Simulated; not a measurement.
## Li8Nb8HO15: one change and its effect

System: Li8Nb8HO15 (defect cell, 32 atoms in the cell).
Method of run A: DFT PBE, scalar-relativistic, plane waves, PAW, spin-polarised.

The structure derives from an entry of the Crystallography Open Database. Text and figures count atoms from 1; the logs count them from 0 in places.

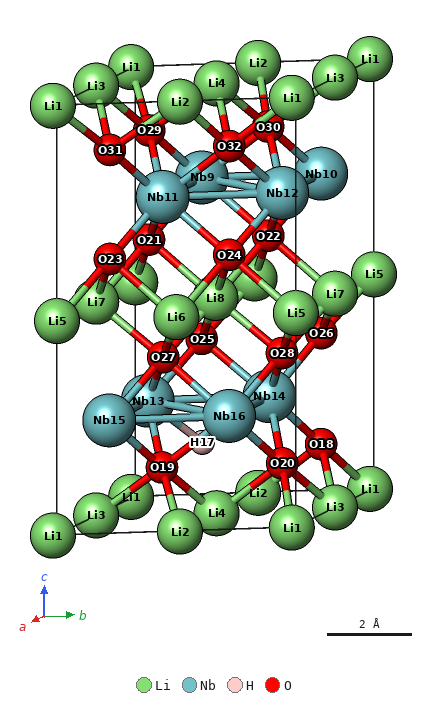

Fig. 1: The structure as given in the input (ball-and-stick view of the cell of the calculation, seen slightly off an axis; atoms are numbered from 1 in the order of the input).

### The input, run A
```yaml
crystal:
  lattice:
    - [5.842, 0.0, 0.0]
    - [-2.921, 5.05932, 0.0]
    - [0.0, 0.0, 10.459]
  atoms:
    - { symbol: Li, position: [-0.0070642706, -0.0188137926, -0.001845275], spin: 0.2 }
    - { symbol: Li, position: [-0.0058127232, 0.513240302, -0.0020922207], spin: 0.2 }
    - { symbol: Li, position: [0.5019453111, 0.0013844149, 0.0004838] }
    - { symbol: Li, position: [0.5203747719, 0.5115745847, -0.0022535302], spin: 0.2 }
    - { symbol: Li, position: [-0.0001458091, 0.0004975846, 0.4976497026] }
    - { symbol: Li, position: [-0.0009136014, 0.4998510829, 0.497433787] }
    - { symbol: Li, position: [0.5009167726, 0.0012929392, 0.4977082688] }
    - { symbol: Li, position: [0.5006784823, 0.5001869048, 0.4972538134] }
    - { symbol: Nb, position: [0.1675070218, 0.3341853416, 0.7504800362] }
    - { symbol: Nb, position: [0.1678668232, 0.8343677924, 0.7501404724] }
    - { symbol: Nb, position: [0.6673338201, 0.3338237648, 0.7502933214] }
    - { symbol: Nb, position: [0.6673413071, 0.8343723764, 0.7502172868] }
    - { symbol: Nb, position: [0.3318568694, 0.1617893884, 0.2492305104], spin: 0.15 }
    - { symbol: Nb, position: [0.334694924, 0.6722635273, 0.2503863324], spin: 0.2 }
    - { symbol: Nb, position: [0.8321088389, 0.1642887973, 0.2482730758], spin: 0.09 }
    - { symbol: Nb, position: [0.8330289292, 0.6663485423, 0.2494044655] }
    - { symbol: H, position: [0.1693541424, 0.3370781706, 0.1341295598], spin: 0.2 }
    - { symbol: O, position: [0.1662791312, 0.8333041466, 0.1208137945] }
    - { symbol: O, position: [0.6655856177, 0.3304926846, 0.1209224841] }
    - { symbol: O, position: [0.66664849, 0.8343862641, 0.1210179658] }
    - { symbol: O, position: [0.3342116731, 0.1677077798, 0.6240053585] }
    - { symbol: O, position: [0.3341403428, 0.6673195398, 0.6239734418] }
    - { symbol: O, position: [0.834284744, 0.1676234308, 0.6240444124] }
    - { symbol: O, position: [0.8340441378, 0.66738867, 0.624337374] }
    - { symbol: O, position: [0.1666025421, 0.3331835236, 0.3748460723] }
    - { symbol: O, position: [0.163428312, 0.8332068358, 0.3786789529] }
    - { symbol: O, position: [0.6698378846, 0.3370710401, 0.3775507518] }
    - { symbol: O, position: [0.6709763946, 0.8346141556, 0.3780061167] }
    - { symbol: O, position: [0.3334046919, 0.1680826895, 0.8778264609] }
    - { symbol: O, position: [0.3335025165, 0.6662720891, 0.8778166396] }
    - { symbol: O, position: [0.8355270359, 0.1681487339, 0.8778222474] }
    - { symbol: O, position: [0.8341565333, 0.6675051518, 0.8774125993] }
magnetization:
  spin_polarized: true
basis:
  ecutwfc: 420
  fft_grid_basis: typed
kpoints:
  mp_grid: { grid: [3, 3, 1] }
hamiltonian:
  xc: pbe
  pseudopotentials: { kind: paw }
scf:
  occupations: { method: gaussian, width: 0.05 }
output:
  forces: true
  stress: false
  eigenvalues: true
  bader: true
  write_density: true
  volumetric_format: npy
  populations: true
```

Launched with:
```bash
dft run input.yaml --threads 4 --pin off --max-ram 10240MiB --backend cpu --events-out ev --progress --plain --runs-dir out
```

Hardware: 4 threads of Arm Neoverse N1, 98 GiB of memory available, shared host.

### Output, shortened to warnings, some set-up lines, iterations and results (run A)
```
Basis set: ecut = 420 eV, 6035 PW (Γ), exchange–correlation on 80×80×144 points (8 copies of the dense FFT grid, shifted against one another)
Symmetry: 1 space group operations
k-points: 5 of 9 (time reversal used)
Initial density: superposition of atomic densities (chi_scale 0.1, normalization cell, long waves kept (reshape's long-wave potential 0.71 eV rms))
[...]
SCF iter   1: F=—  HF=-46619.403180 eV  |F-HF|=—  |Δ(HF+E_count)|=         —  Δρ=3.16e-2 (↑3.05e-2 ↓3.16e-2)  dr2=2.30e1  dr2_m=2.74e-2  M=0.592 μB ∫|m|=0.654 μB  β_m=0.30  …
SCF iter   2: F=—  HF=-46618.479532 eV  |F-HF|=—  |Δ(HF+E_count)|=   9.24e-1  Δρ=2.21e-2 (↑2.20e-2 ↓2.21e-2)  dr2=1.11e1  dr2_m=4.17e-2  M=0.979 μB ∫|m|=1.037 μB  β_m=0.64  …
SCF iter   3: F=—  HF=-46617.611242 eV  |F-HF|=—  |Δ(HF+E_count)|=   8.68e-1  Δρ=8.46e-3 (↑8.13e-3 ↓8.46e-3)  dr2=5.02e0  dr2_m=2.86e-3  M=1.364 μB ∫|m|=1.438 μB  β_m=0.62  …
SCF iter   4: F=—  HF=-46617.150587 eV  |F-HF|=—  |Δ(HF+E_count)|=   4.61e-1  Δρ=4.73e-3 (↑3.72e-3 ↓4.73e-3)  dr2=7.13e-1  dr2_m=2.51e-2  M=1.022 μB ∫|m|=1.135 μB  β_m=0.67  …
SCF iter   5: F=—  HF=-46617.071519 eV  |F-HF|=—  |Δ(HF+E_count)|=   7.91e-2  Δρ=2.69e-3 (↑2.29e-3 ↓2.69e-3)  dr2=3.16e-1  dr2_m=6.02e-3  M=1.000 μB ∫|m|=1.090 μB  β_m=0.83  …
[... 22 lines ...]
SCF iter  28: F=—  HF=-46616.972058 eV  |F-HF|=—  |Δ(HF+E_count)|=         —  Δρ=1.37e-5 (↑1.37e-5 ↓1.07e-5)  dr2=1.61e-6  dr2_m=1.49e-7  M=1.000 μB ∫|m|=1.061 μB  …
SCF iter  29: F=—  HF=-46616.972058 eV  |F-HF|=—  |Δ(HF+E_count)|=         —  Δρ=1.95e-6 (↑1.95e-6 ↓1.77e-6)  dr2=5.72e-8  dr2_m=1.28e-9  M=1.000 μB ∫|m|=1.061 μB  β_m=0.78  …
SCF iter  30: F=—  HF=-46616.972058 eV  |F-HF|=—  |Δ(HF+E_count)|=   1.33e-8  Δρ=1.08e-6 (↑1.08e-6 ↓9.78e-7)  dr2=1.87e-8  dr2_m=2.45e-10  M=1.000 μB ∫|m|=1.061 μB  β_m=0.89  …
SCF iter  31: F=-46616.972058 eV  HF=-46616.972058 eV  |F-HF|=1.41e-8  |Δ(HF+E_count)|=   6.02e-9  Δρ=1.09e-6 (↑1.08e-6 ↓1.09e-6)  dr2=1.76e-8  dr2_m=1.59e-11  M=1.000 μB …
SCF 1 converged in 31 iterations: F = -46616.972058 eV  dr2 = 1.76e-8
SCF converged after 31 iterations
Magnetization: 0.9998 μB (109.9999 up, 109.0001 down)
Absolute magnetization: 1.0635 μB (∫|ρ↑−ρ↓|, with the PAW one-centre terms)
Spin contamination: 0.0043 ħ² per cell (⟨S²⟩ above its minimum at these occupations)
Per-site moments (μB) at R_I (Å): [(0.00276552760702879, 0.836623594461929), (0.0017760266005317743, 0.8369811885235162), (0.0001896100116959581, 0.861249301423349), (0.0010580547345249607, 0.8356828857925264), (-2.642286497802277e-5, 0.8588038631829292), (0.00011673108479652732, …
Free energy (F): -46616.972058 eV
Harris-Foulkes:  -46616.972058 eV  (|F-HF|=1.41e-8)
Internal energy: -46616.967266 eV  (E = F + TS)
E sigma→0 (E₀):  -46616.969662 eV
Entropy (-TS):   -0.004793 eV (-0.150 meV/atom)
Fermi energy:    13.976754 eV
--- Per-component energies (eV) ---
  E_band       = -1394.110640
  E_kinetic    = 6003.584021
  E_local      = -13090.495372  (includes V_loc(G=0)·N_el)
  E_nonlocal   = 1399.834748
  E_hartree    = 4523.086825
  E_xc         = -2623.551835
  E_vxc        = -3262.294917  (∫ρ·V_xc dr)
  E_paw        = -27122.388443  (= ΣΔE_a)
  E_vpaw       = -1490.950578  (= ΣTr[D̂ρ^β])
  E_aug_tail   = 0.035802  (compensation charges beyond the density's cutoff)
  E_ewald      = -15707.073010
  E_smearing   = -0.004793  (= −TS)
  E_closure    = 0.000000  (closes the sum)
  Σ components = -46616.972058   (vs F -46616.972058, Δ=0.00e0)
--- Forces (eV/Å), atoms counted from 1 ---
  atom   1  Li    -0.00784571    -0.00108854     0.00040058
[...]
```

Run B used a changed input.

### The two runs side by side

| quantity | run A | run B |
| --- | --- | --- |
| outcome | converged | converged |
| free energy per atom (eV) | −1456.7804 | −1456.3322 |
| gap on the mesh (eV) | 0.00 | 0.00 |
| net moment of the cell (μB) | 1.00 | 1.71 |
| absolute moment of the cell (μB) | 1.06 | 1.79 |
| largest force (eV/Å) | 0.012 | 0.664 |
| SCF iterations | 31 | 19 |
| irreducible k-points | 5 | 5 |
| plane waves at Γ | 6035 | 6035 |
| wall time (shared host) | 3.8 min | 3 min |

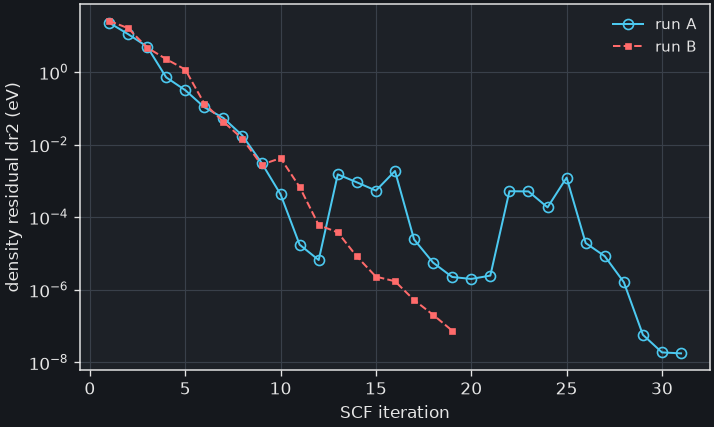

Fig. 2: Convergence of the two runs: density residual dr2 against the SCF iteration. Run A takes 31 iterations in all, and run B takes 19.

Which change of the input explains these differences?

The change (lines with − go, lines with + come):
```diff
+total_charge: -1
```

The total energies belong to different systems, so their difference says nothing on which is more stable or more accurate. The net moment of the cell goes from 1.00 to 1.71 μB. The largest force goes from 0.012 to 0.664 eV/Å. A charged cell is computed with a uniform neutralising background, so its energy and pressure depend on the cell and aren't those of a real crystal. The SCF takes 19 iterations against 31.

### Output, shortened to warnings, some set-up lines, iterations and results (run B)
```
Basis set: ecut = 420 eV, 6035 PW (Γ), exchange–correlation on 80×80×144 points (8 copies of the dense FFT grid, shifted against one another)
Symmetry: 1 space group operations
k-points: 5 of 9 (time reversal used)
Initial density: superposition of atomic densities (chi_scale 0.1, normalization cell, long waves kept (reshape's long-wave potential 0.71 eV rms))
[...]
SCF iter   1: F=—  HF=-46606.394874 eV  |F-HF|=—  |Δ(HF+E_count)|=         —  Δρ=3.29e-2 (↑3.13e-2 ↓3.29e-2)  dr2=2.57e1  dr2_m=2.73e-2  M=0.284 μB ∫|m|=0.357 μB  β_m=0.30  …
SCF iter   2: F=—  HF=-46605.270702 eV  |F-HF|=—  |Δ(HF+E_count)|=    1.12e0  Δρ=2.30e-2 (↑2.19e-2 ↓2.30e-2)  dr2=1.62e1  dr2_m=1.46e-2  M=0.362 μB ∫|m|=0.432 μB  β_m=0.65  …
SCF iter   3: F=—  HF=-46603.635149 eV  |F-HF|=—  |Δ(HF+E_count)|=    1.64e0  Δρ=9.34e-3 (↑9.34e-3 ↓9.01e-3)  dr2=4.72e0  dr2_m=4.96e-2  M=1.311 μB ∫|m|=1.331 μB  β_m=0.64  …
SCF iter   4: F=—  HF=-46603.200862 eV  |F-HF|=—  |Δ(HF+E_count)|=   4.34e-1  Δρ=5.20e-3 (↑5.20e-3 ↓4.49e-3)  dr2=2.27e0  dr2_m=1.81e-2  M=1.555 μB ∫|m|=1.597 μB  β_m=0.82  …
SCF iter   5: F=—  HF=-46602.857415 eV  |F-HF|=—  |Δ(HF+E_count)|=   3.43e-1  Δρ=3.34e-3 (↑2.99e-3 ↓3.34e-3)  dr2=1.17e0  dr2_m=3.20e-3  M=1.572 μB ∫|m|=1.665 μB  β_m=0.91  …
[... 10 lines ...]
SCF iter  16: F=—  HF=-46602.631573 eV  |F-HF|=—  |Δ(HF+E_count)|=   2.37e-7  Δρ=8.28e-6 (↑8.28e-6 ↓7.95e-6)  dr2=1.71e-6  dr2_m=2.89e-9  M=1.714 μB ∫|m|=1.789 μB  β_m=0.78  …
SCF iter  17: F=—  HF=-46602.631573 eV  |F-HF|=—  |Δ(HF+E_count)|=   2.05e-7  Δρ=3.67e-6 (↑3.67e-6 ↓2.40e-6)  dr2=5.20e-7  dr2_m=2.72e-9  M=1.714 μB ∫|m|=1.789 μB  β_m=0.89  …
SCF iter  18: F=—  HF=-46602.631573 eV  |F-HF|=—  |Δ(HF+E_count)|=   3.94e-8  Δρ=1.81e-6 (↑1.81e-6 ↓1.65e-6)  dr2=2.03e-7  dr2_m=5.91e-10  M=1.714 μB ∫|m|=1.789 μB  β_m=0.95  …
SCF iter  19: F=-46602.631573 eV  HF=-46602.631573 eV  |F-HF|=6.65e-8  |Δ(HF+E_count)|=   2.04e-8  Δρ=1.50e-6 (↑1.50e-6 ↓1.24e-6)  dr2=7.43e-8  dr2_m=2.09e-10  M=1.714 μB …
SCF 1 converged in 19 iterations: F = -46602.631573 eV  dr2 = 7.43e-8
SCF converged after 19 iterations
Magnetization: 1.7144 μB (110.8572 up, 109.1428 down)
Absolute magnetization: 1.7924 μB (∫|ρ↑−ρ↓|, with the PAW one-centre terms)
Spin contamination: 0.0612 ħ² per cell (⟨S²⟩ above its minimum at these occupations)
Per-site moments (μB) at R_I (Å): [(0.004156736133967281, 0.836623594461929), (0.0037257188247259952, 0.8369811885235162), (0.0004491178361390518, 0.861249301423349), (0.0034120791969758416, 0.8356828857925264), (0.00033939792954164777, 0.8588038631829292), (0.0003861942954039147, …
Free energy (F): -46602.631573 eV
Harris-Foulkes:  -46602.631573 eV  (|F-HF|=6.65e-8)
Internal energy: -46602.622270 eV  (E = F + TS)
E sigma→0 (E₀):  -46602.626922 eV
Entropy (-TS):   -0.009303 eV (-0.291 meV/atom)
Fermi energy:    14.485423 eV
--- Per-component energies (eV) ---
  E_band       = -1372.377276
  E_kinetic    = 6028.367792
  E_local      = -13104.700263  (includes V_loc(G=0)·N_el)
  E_nonlocal   = 1406.601254
  E_hartree    = 4534.678714
  E_xc         = -2634.386869
  E_vxc        = -3276.610960  (∫ρ·V_xc dr)
  E_paw        = -27126.145834  (= ΣΔE_a)
  E_vpaw       = -1495.428006  (= ΣTr[D̂ρ^β])
  E_aug_tail   = 0.035945  (compensation charges beyond the density's cutoff)
  E_ewald      = -15707.073010
  E_smearing   = -0.009303  (= −TS)
  E_closure    = -0.000000  (closes the sum)
  E_deformation_potential = -21.304550  (in the stress; not in F)
  Σ components = -46602.631573   (vs F -46602.631573, Δ=0.00e0)
--- Forces (eV/Å), atoms counted from 1 ---
[...]
```

For both runs: The k-point mesh may be coarse for a cell of this size, so the results may not be converged. For run A: Warnings: no lower state was ruled out.
